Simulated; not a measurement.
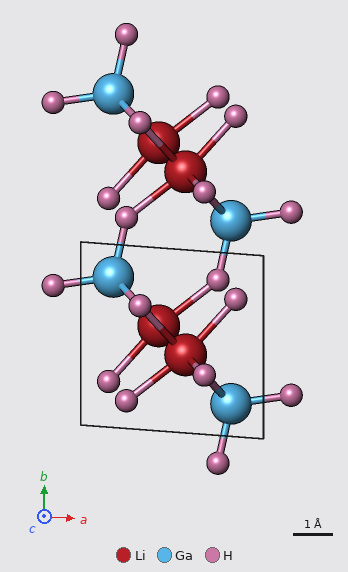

This is the input geometry for a relaxation of solid LiGaH$_{4}$ (built on the database structure type). A ball-and-stick model of the cell of the calculation, repeated 1 × 2 × 1 with one cell outlined, seen along the c axis.

Method: DFT, PBEsol, plane waves, PAW.

The input:
```yaml
crystal:
  lattice:
    - [3.21235191, -3.46443342, 0.0]
    - [3.21235191, 3.46443342, 0.0]
    - [0.0, 0.0, 6.08969027]
  atoms:
    - { symbol: Li, position: [0.57367085, 0.42632915, 0.75] }
    - { symbol: Li, position: [0.42632915, 0.57367085, 0.25] }
    - { symbol: Ga, position: [0.17772604, 0.82227396, 0.75] }
    - { symbol: Ga, position: [0.82227396, 0.17772604, 0.25] }
    - { symbol: H, position: [0.32416448, 0.67583552, 0.54722809] }
    - { symbol: H, position: [0.67583552, 0.32416448, 0.45277191] }
    - { symbol: H, position: [0.32416448, 0.67583552, 0.95277191] }
    - { symbol: H, position: [0.67583552, 0.32416448, 0.04722809] }
    - { symbol: H, position: [0.84836367, 0.7504924, 0.75] }
    - { symbol: H, position: [0.7504924, 0.84836367, 0.25] }
    - { symbol: H, position: [0.15163633, 0.2495076, 0.25] }
    - { symbol: H, position: [0.2495076, 0.15163633, 0.75] }
kpoints:
  mp_grid: { grid: [4, 4, 4] }
hamiltonian:
  xc: pbesol
scf:
  occupations: { method: fermi_dirac, width: 0.03 }
relax:
  f_tol: 0.01
  cell: {}
  max_steps: 120
```

Launched with:
```bash
dft run input.yaml --threads 4 --pin off --max-ram 4608MiB --backend cpu --events-out ev --progress --plain --runs-dir out
```

**Predict the outcome.**

The largest moves relative to the cell, 0.16 Å, are those of H9, H10, H11 and H12. H12 goes along [−1 1 0]. Largest moves by element: H 0.16 Å, Li 0.10 Å, Ga 0.08 Å. The volume changes by −6.1 %, with a = b 4.725 → 4.546 Å (−3.8 %), c 6.090 → 6.159 Å (+1.1 %), γ 94.3° → 90.9°. Among the contacts that change: Li1–H6 1.944 → 1.927 Å, Ga3–H12 1.567 → 1.580 Å, Li1–H12 1.931 → 1.943 Å, Ga3–H5 1.598 → 1.604 Å. Among the angles between lasting bonds that change: H9–Li1–H12 169.8° → 155.2°, H6–Li1–H8 137.3° → 145.1°, Li1–H12–Ga3 140.2° → 132.4°. The space group stays Cmcm (No. 63). The energy falls by 2.3 meV per atom in 6 accepted moves (9 points after the start). Largest force component: 0.1 eV/Å at the start, 0.0012 eV/Å at the end. Pressure: 0.19 GPa at the start and 0.00 GPa at the end. The line search rejected the trial step at point 4 of the run, counted from 0. The SCF was repeated twice at an unchanged geometry on a basis and grid sized afresh for the cell, which shifted the energy by 0.3 meV per atom at most. Cost: 11 s on 4 threads of Arm Neoverse V2, with other jobs on the host, peak memory 0.48 GiB.

Step by step:

| step | E − E(0), meV/atom | largest force component, eV/Å | pressure, GPa | volume, Å³/atom | note |
| --- | --- | --- | --- | --- | --- |
| 0 | 0.00 | 0.1019 | 0.19 | 11.295 |  |
| 1 | -1.48 | 0.0358 | 0.03 | 11.038 |  |
| 2 | -2.38 | 0.0302 | -0.01 | 10.732 |  |
| 3 | -2.61 | 0.0238 | 0.03 | 10.649 |  |
| 4 | -2.48 | 0.0474 | 0.04 | 10.660 | rejected |
| 5 | -2.66 | 0.0069 | 0.00 | 10.655 |  |
| 6 | -2.67 | 0.0034 | 0.00 | 10.644 |  |
| 7 | -2.32 | 0.0036 | -0.03 | 10.644 | same geometry, new basis |
| 8 | -2.36 | 0.0012 | 0.00 | 10.604 |  |
| 9 | -2.33 | 0.0012 | 0.00 | 10.604 | same geometry, new basis |

The end point in the same view:

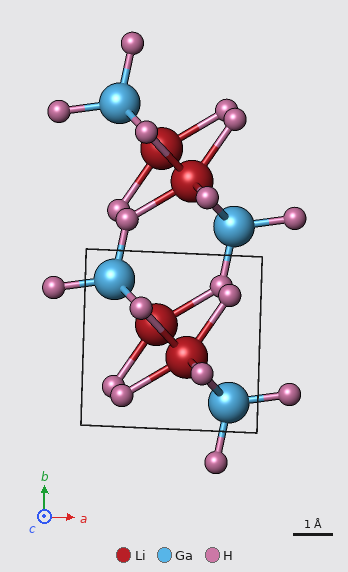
